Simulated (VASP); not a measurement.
# Run report: SbAs, geometry relaxation (part 2 of 3)

Continued. System: SbAs (2 atoms in the cell). Method: Kohn-Sham DFT of a periodic cell, r2SCAN with rVV10, VASP PAW PBE potentials, recommended, no spin polarisation (VASP 6.6.1); cutoff 600 eV, 11×11×11 k-mesh, methfessel-paxton of 0.1 eV. The structure derives from a Materials Project entry.

Geometry of the input (Å; fractional positions):
```
2.0327  1.1736  3.7166
-2.0327  1.1736  3.7166
0.0000  -2.3472  3.7166
Sb 0.2291  0.2291  0.2291
As 0.7709  0.7709  0.7709
```

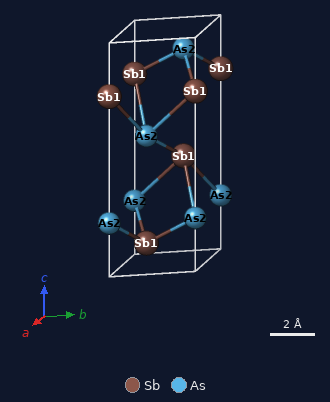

Fig. 1: The starting structure (ball-and-stick view of the cell 3 times as large as that of the calculation, set on its symmetry axes, seen slightly off an axis; atoms are numbered from 1 in the order of the input).

Parts of OUTCAR, continued:
```
   k-points           NKPTS =    146   k-points in BZ     NKDIM =    146   number of bands    NBANDS=      9
   number of dos      NEDOS =    301   number of ions     NIONS =      2
   total plane-waves  NPLWV =  46656
   dimension x,y,z NGX =    36 NGY =   36 NGZ =   36
   dimension x,y,z NGXF=    72 NGYF=   72 NGZF=   72
   ions per type =               1   1
   NGX,Y,Z   is equivalent  to a cutoff of  13.62, 13.62, 13.62 a.u.
   NGXF,Y,Z  is equivalent  to a cutoff of  27.23, 27.23, 27.23 a.u.
 SYSTEM =  unknown system
   PREC   = accura    normal or accurate (medium, high low for compatibility)
   ISTART =      0    job   : 0-new  1-cont  2-samecut
   ICHARG =      2    charge: 1-file 2-atom 10-const
   ISPIN  =      1    spin polarized calculation?
   LNONCOLLINEAR =      F non collinear calculations
   LSORBIT =      F    spin-orbit coupling
   LASPH  =      T    aspherical Exc in radial PAW
   ENCUT  =  600.0 eV  44.10 Ry    6.64 a.u.   8.78  8.78  8.78*2*pi/ulx,y,z
   NELM   =     80;   NELMIN=  2; NELMDL= -5     # of ELM steps
   EDIFF  = 0.1E-05   stopping-criterion for ELM
   LREAL  =      F    real-space projection
   EDIFFG = -.1E-01   stopping-criterion for IOM
   NSW    =     90    number of steps for IOM
   IBRION =      2    ionic relax: 0-MD 1-quasi-New 2-CG
   NFREE  =      1    steps in history (QN), initial steepest desc. (CG)
   ISIF   =      3    stress and relaxation
   ISYM   =      2    0-nonsym 1-usesym 2-fastsym
   POTIM  = 0.5000    time-step for ionic-motion
   TEBEG  =    0.0;   TEEND  =   0.0 temperature during run
   PSTRESS=    0.0 pullay stress
   NELECT =      10.0000    total number of electrons
   NUPDOWN=      -1.0000    fix difference up-down
   EMIN   =  10.00;   EMAX   =-10.00  energy-range for DOS
   EFERMI =   0.00;   METHOD = LEGACY
   ISMEAR =     1;   SIGMA  =   0.10  broadening in eV -4-tet -1-fermi 0-gaus
   EFERMI_NEDOS =   21; number of points for ismear=-14 and -15
   IALGO  =     38    algorithm
   IMIX   =      4    mixing-type and parameters
     AMIX     =   0.40;   BMIX     =  1.00
     AMIX_MAG =   1.60;   BMIX_MAG =  1.00
  volume/ion in A,a.u.               =      26.60       179.50
  Fermi-wavevector in a.u.,A,eV,Ry     =   0.937804  1.772192 11.966000  0.879476
  Thomas-Fermi vector in A             =   2.064952
   LORBIT       =      0    0 simple, 1 ext, 2 COOP (PROOUT), +10 PAW based schemes
   METAGGA = R2SCAN    functional components
   LHFCALC =     F    Hartree Fock is set to
   AEXX    =    0.0000 exact exchange contribution
   IVDW_NL    =     2    kernel type
   BPARAM     =11.9500
   IVDW    =     0    specifies the selected vdW correction
   LEPSILON=     F    determine dielectric tensor
   LRPA    =     F    only Hartree local field effects (RPA)
 conjugate gradient relaxation of ions
 non-spin polarized calculation
 Methfessel and Paxton  Order N= 1 SIGMA  =   0.10
  energy-cutoff  :      600.00
  volume of cell :       53.20
 maximum number of plane-waves:      1809
   NGX = 17   NGY = 17   NGZ = 17

--------------------------------------- Ionic step        1  -------------------------------------------

 number of electron      10.0000000 magnetization

 Free energy of the ion-electron system (eV)
  ---------------------------------------------------
  ext. energy  EPLUGINS =         0.00000000
  ---------------------------------------------------
  free energy    TOTEN  =       -40.16237415 eV

  energy without entropy =      -40.16247635  energy(sigma->0) =      -40.16240821

------------------------ aborting loop because EDIFF is reached ----------------------------------------

  FORCE on cell =-STRESS in cart. coord.  units (eV):
  Direction    XX          YY          ZZ          XY          YZ          ZX
  --------------------------------------------------------------------------------------
  -------------------------------------------------------------------------------------
  Total       -0.2137214     -0.2137214     -0.3055708      0.0000000     -0.0000000      0.0000000
  in kB       -6.4368040     -6.4368040     -9.2030984      0.0000000     -0.0000000      0.0000000
  external PRESSURE =      -7.3589022 kB  Pullay stress =       0.0000000 kB

 VOLUME and BASIS-vectors are now :
 -----------------------------------------------------------------------------
  energy-cutoff  :      600.00
  volume of cell :       53.20
      direct lattice vectors                 reciprocal lattice vectors
     2.032714122  1.173588046  3.716594300     0.245976547  0.142014625  0.089687845
    -2.032714122  1.173588046  3.716594300    -0.245976547  0.142014625  0.089687845
     0.000000000 -2.347176091  3.716594300     0.000000000 -0.284029251  0.089687845

 POSITION                                       TOTAL-FORCE (eV/Angst)
 -----------------------------------------------------------------------------------
      0.00000      0.00000      2.55440         0.000000      0.000000      0.024373
      0.00000      0.00000      8.59536         0.000000     -0.000000     -0.024373
 -----------------------------------------------------------------------------------
    total drift:                                0.000000     -0.000000      0.000238

  FREE ENERGIE OF THE ION-ELECTRON SYSTEM (eV)
  ---------------------------------------------------
  free  energy   TOTEN  =       -40.1623741477 eV

  energy  without entropy=      -40.1624763462  energy(sigma->0) =      -40.16240821

--------------------------------------- Ionic step        2  -------------------------------------------

 number of electron      10.0000000 magnetization

------------------------ aborting loop because EDIFF is reached ----------------------------------------

  FORCE on cell =-STRESS in cart. coord.  units (eV):
  Direction    XX          YY          ZZ          XY          YZ          ZX
  --------------------------------------------------------------------------------------
  -------------------------------------------------------------------------------------
  Total        0.1827504      0.1827504     -0.0042984      0.0000000     -0.0000000      0.0000000
  in kB        5.6025138      5.6025138     -0.1317731      0.0000000     -0.0000000      0.0000000
  external PRESSURE =       3.6910848 kB  Pullay stress =       0.0000000 kB

 VOLUME and BASIS-vectors are now :
 -----------------------------------------------------------------------------
  energy-cutoff  :      600.00
  volume of cell :       52.26
      direct lattice vectors                 reciprocal lattice vectors
     2.022234983  1.167537912  3.689200125     0.247251187  0.142750539  0.090353823
    -2.022234983  1.167537912  3.689200125    -0.247251187  0.142750539  0.090353823
    -0.000000000 -2.335075824  3.689200125     0.000000000 -0.285501079  0.090353823

 POSITION                                       TOTAL-FORCE (eV/Angst)
 -----------------------------------------------------------------------------------
     -0.00000      0.00000      2.53674        -0.000000      0.000000      0.126612
     -0.00000      0.00000      8.53084         0.000000     -0.000000     -0.126612
 -----------------------------------------------------------------------------------
    total drift:                               -0.000000     -0.000000     -0.000661

  FREE ENERGIE OF THE ION-ELECTRON SYSTEM (eV)
  ---------------------------------------------------
  free  energy   TOTEN  =       -40.1639363236 eV

  energy  without entropy=      -40.1640956086  energy(sigma->0) =      -40.16398942

--------------------------------------- Ionic step        3  -------------------------------------------

 number of electron      10.0000000 magnetization

------------------------ aborting loop because EDIFF is reached ----------------------------------------

  FORCE on cell =-STRESS in cart. coord.  units (eV):
  Direction    XX          YY          ZZ          XY          YZ          ZX
  --------------------------------------------------------------------------------------
  -------------------------------------------------------------------------------------
  Total        0.0879391      0.0879391     -0.0784924      0.0000000     -0.0000000      0.0000000
  in kB        2.6843832      2.6843832     -2.3960172      0.0000000     -0.0000000      0.0000000
  external PRESSURE =       0.9909164 kB  Pullay stress =       0.0000000 kB

 VOLUME and BASIS-vectors are now :
 -----------------------------------------------------------------------------
  energy-cutoff  :      600.00
  volume of cell :       52.49
      direct lattice vectors                 reciprocal lattice vectors
     2.024762681  1.168997279  3.695807940     0.246942521  0.142572331  0.090192277
    -2.024762681  1.168997279  3.695807940    -0.246942521  0.142572331  0.090192277
    -0.000000000 -2.337994558  3.695807940     0.000000000 -0.285144661  0.090192277

 POSITION                                       TOTAL-FORCE (eV/Angst)
 -----------------------------------------------------------------------------------
     -0.00000      0.00000      2.54100        -0.000000      0.000000      0.101166
     -0.00000      0.00000      8.54641         0.000000     -0.000000     -0.101166
 -----------------------------------------------------------------------------------
    total drift:                               -0.000000     -0.000000     -0.000193

  FREE ENERGIE OF THE ION-ELECTRON SYSTEM (eV)
  ---------------------------------------------------
  free  energy   TOTEN  =       -40.1641155937 eV

  energy  without entropy=      -40.1642613797  energy(sigma->0) =      -40.16416419

--------------------------------------- Ionic step        4  -------------------------------------------

 number of electron      10.0000000 magnetization

------------------------ aborting loop because EDIFF is reached ----------------------------------------

  FORCE on cell =-STRESS in cart. coord.  units (eV):
  Direction    XX          YY          ZZ          XY          YZ          ZX
  --------------------------------------------------------------------------------------
  -------------------------------------------------------------------------------------
  Total        0.0803044      0.0803044     -0.0820287      0.0000000     -0.0000000      0.0000000
  in kB        2.4605074      2.4605074     -2.5133402      0.0000000     -0.0000000      0.0000000
  external PRESSURE =       0.8025582 kB  Pullay stress =       0.0000000 kB

 VOLUME and BASIS-vectors are now :
 -----------------------------------------------------------------------------
  energy-cutoff  :      600.00
  volume of cell :       52.29
      direct lattice vectors                 reciprocal lattice vectors
     2.025329722  1.169324660  3.679959927     0.246873383  0.142532414  0.090580697
    -2.025329722  1.169324660  3.679959927    -0.246873383  0.142532414  0.090580697
    -0.000000000 -2.338649321  3.679959927     0.000000000 -0.285064828  0.090580697

 POSITION                                       TOTAL-FORCE (eV/Angst)
 -----------------------------------------------------------------------------------
     -0.00000      0.00000      2.53512        -0.000000      0.000000      0.067940
     -0.00000      0.00000      8.50474         0.000000     -0.000000     -0.067940
 -----------------------------------------------------------------------------------
    total drift:                                0.000000     -0.000000     -0.000118

  FREE ENERGIE OF THE ION-ELECTRON SYSTEM (eV)
  ---------------------------------------------------
  free  energy   TOTEN  =       -40.1653626933 eV

  energy  without entropy=      -40.1655749100  energy(sigma->0) =      -40.16543343

--------------------------------------- Ionic step        5  -------------------------------------------

 number of electron      10.0000000 magnetization

------------------------ aborting loop because EDIFF is reached ----------------------------------------

  FORCE on cell =-STRESS in cart. coord.  units (eV):
  Direction    XX          YY          ZZ          XY          YZ          ZX
  --------------------------------------------------------------------------------------
  -------------------------------------------------------------------------------------
  Total        0.0784910      0.0784910     -0.0492876      0.0000000     -0.0000000      0.0000000
  in kB        2.4323346      2.4323346     -1.5273601      0.0000000     -0.0000000      0.0000000
  external PRESSURE =       1.1124363 kB  Pullay stress =       0.0000000 kB

 VOLUME and BASIS-vectors are now :
 -----------------------------------------------------------------------------
  energy-cutoff  :      600.00
  volume of cell :       51.70
      direct lattice vectors                 reciprocal lattice vectors
     2.027030845  1.170306804  3.632415889     0.246666202  0.142412798  0.091766291
    -2.027030845  1.170306804  3.632415889    -0.246666202  0.142412798  0.091766291
    -0.000000000 -2.340613608  3.632415889     0.000000000 -0.284825596  0.091766291

 POSITION                                       TOTAL-FORCE (eV/Angst)
```

The VASP run behind this (2 atoms in its input) took 21 min of wall time on one MPI rank of Intel Xeon 6975P-C (Granite Rapids). Launch command: `mpirun -np 1 vasp_std > vasp.out`. The host was shared with other jobs.
